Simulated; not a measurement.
```
CELL_PARAMETERS angstrom
4.15991 0.00000 0.00000
0.00000 11.98259 0.00000
0.00000 0.00000 4.27932
ATOMIC_POSITIONS crystal
Pb 0.00000 0.13056 0.75000
Pb 0.50000 0.63056 0.75000
Pb 0.50000 0.36944 0.25000
Pb 0.00000 0.86944 0.25000
S 0.00000 0.35480 0.75000
S 0.50000 0.85480 0.75000
S 0.50000 0.14520 0.25000
S 0.00000 0.64520 0.25000
```

Space group Cmcm. The cell comes from a database of computed structures, not from a measurement.

Level of theory: DFT r2SCAN, scalar-relativistic, plane waves, PAW.

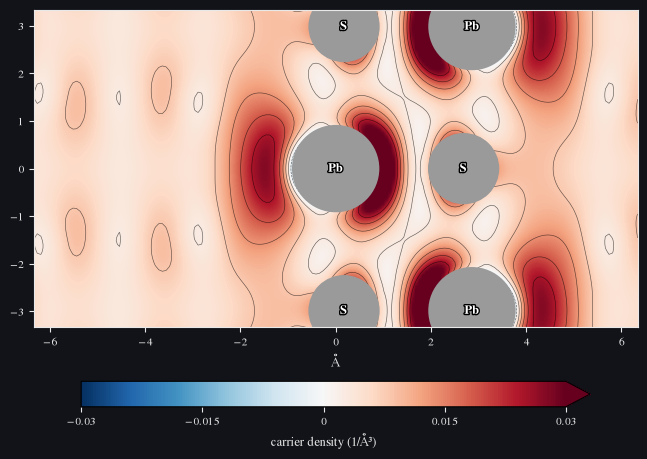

PbS. Where the extra electron sits when 0.1 electron is added to the 4-atom cell of the calculation (uniform compensating background, atoms fixed); the change of density for each carrier, counted positive where the carrier is: a map on the (101) plane of the conventional cell, with grey discs over the atomic cores. Cores are masked to 0.9 Å (Pb) and 0.7 Å (S).

The plotted fields are those of the smooth pseudo-waves, so they aren't physical inside the PAW spheres.

**Where does the doped charge go?**

Summed over atomic cells sized by the Bader volumes, the added electron divides as Pb about 60 % and S about 40 %; the most favoured element is Pb, which fills 45 % of the volume. Over the whole cell, outside the cores, it is densest at the edge of the masked core of Pb. The counter-flow of charge adds up to under 0.1 e for each carrier. These are shares of the net change, screening included; the states that take the carrier can be more concentrated.

Run times: 110 s (electron) and 110 s (base cell), on 1 thread of Arm Neoverse N1, with other jobs on the host.
